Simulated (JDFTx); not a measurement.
System: bcc V, space group Im-3m (No. 229), 1 atom in the primitive cell. The cell is scaled at fixed shape and fractional positions; at the middle volume, cubic a = 3.029 Å. Computed with JDFTx: PBEsol, PseudoDojo-SR-PBEsol-0.4.1-standard with smoothed tails, collinear spin, ferromagnetic start that ends with little or no moment, no spin-orbit coupling, 12×12×12 k mesh, 1143 eV cutoff, Fermi-Dirac smearing of 0.05 eV.

It is a metal. At 13.89 Å³/atom some levels near the Fermi level are N single above at +1.53 eV, P triple below at −1.08 eV, H double below at −2.87 eV and Γ band bottom at −6.54 eV (named by k point, degeneracy and side).

How does each level move against the Fermi level from 13.06 Å³/atom to 14.72 Å³/atom?

N single above goes from +1.75 to +1.35 eV, P triple below goes from −1.14 to −1.03 eV, H double below goes from −3.15 to −2.63 eV and Γ band bottom goes from −6.68 to −6.41 eV. The Fermi level lies 6.68 eV above the band bottom at the smallest volume and 6.41 eV at the largest, a power law of about V^−0.34.

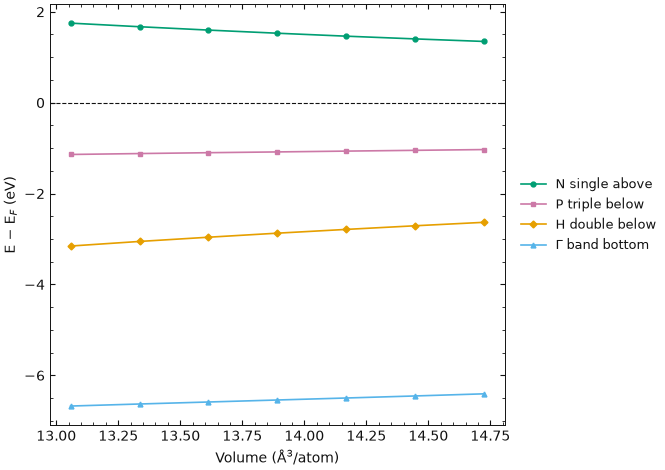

Levels at named k points against volume, from the Fermi level of each run. Each is named by its point, its degeneracy (spin aside) and its side of the Fermi level at the middle volume, where it is the nearest level on that side; the band bottom is the lowest valence level above the core-like shells.

```csv
volume,N single above (eV),P triple below (eV),H double below (eV),Γ band bottom (eV)
13.06 Å³/atom,1.75,−1.14,−3.15,−6.68
13.34 Å³/atom,1.67,−1.12,−3.05,−6.63
13.61 Å³/atom,1.60,−1.10,−2.96,−6.59
13.89 Å³/atom,1.53,−1.08,−2.87,−6.54
14.17 Å³/atom,1.46,−1.07,−2.79,−6.50
14.45 Å³/atom,1.40,−1.05,−2.71,−6.45
14.72 Å³/atom,1.35,−1.03,−2.63,−6.41
```

The k mesh is thin for a metal, so its Fermi level is uncertain. The Fermi level is that of this mesh and smearing. The pressure runs from −2 to −20 GPa along the series.

Wall times: PBEsol single point, 31 s; PBEsol equation of state (6 runs), 29 to 33 s each. They ran on one thread of Intel Xeon 6975P-C (Granite Rapids). Launch command: `jdftx -c 1 -i V.in -o V.out`. This isn't a like-for-like benchmark. The hosts were shared with other jobs.
